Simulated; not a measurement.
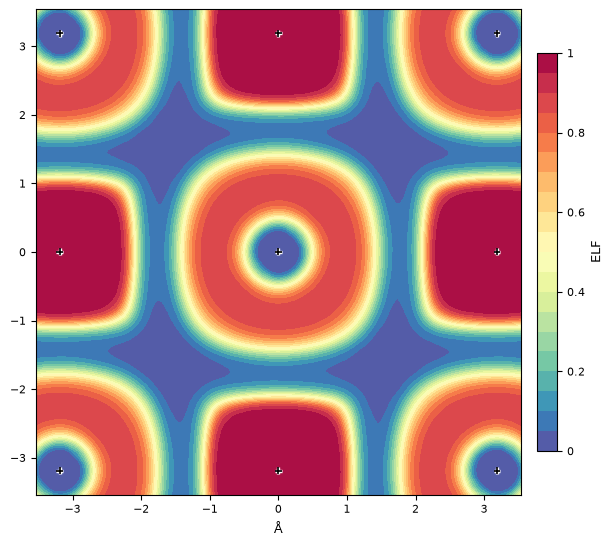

The electron localisation function on a plane through atoms (crosses mark nuclei in the plane).

The calculation used Kohn-Sham DFT of a periodic cell, PBE0, built-in PAW.

Candidates:
A. AlP, a = 5.45 Å, b = 5.45 Å, c = 5.45 Å, α = 90.00°, β = 90.00°, γ = 90.00°. Space group F-43m.
B. WO$_{3}$, a = 3.81 Å, b = 3.81 Å, c = 3.81 Å, α = 90.00°, β = 90.00°, γ = 90.00°. Space group Pm-3m; a cell that goes back to a database of computed crystals (as listed there, or changed since), not necessarily the ambient phase; computed pressure about −5 GPa in this cell.
C. CsH, a = 6.38 Å, b = 6.38 Å, c = 6.38 Å, α = 90.00°, β = 90.00°, γ = 90.00°. Space group Fm-3m.

Which system is this?

Answer. Candidate C: CsH on the (010) plane of the conventional cell, which holds Cs and H. Cs–H (3.19 Å): the ELF climbs to about 1 towards the hydrogen.

Run times: 3 timed runs behind this (PBE0 band structure; inputs of 2 to 4 atoms) took 29 s to 1.9 min of wall time each, on one NVIDIA H100 GPU, with 2 threads of AMD EPYC 7R13 (Zen 3). The hosts were shared with other jobs. The program was a development build.
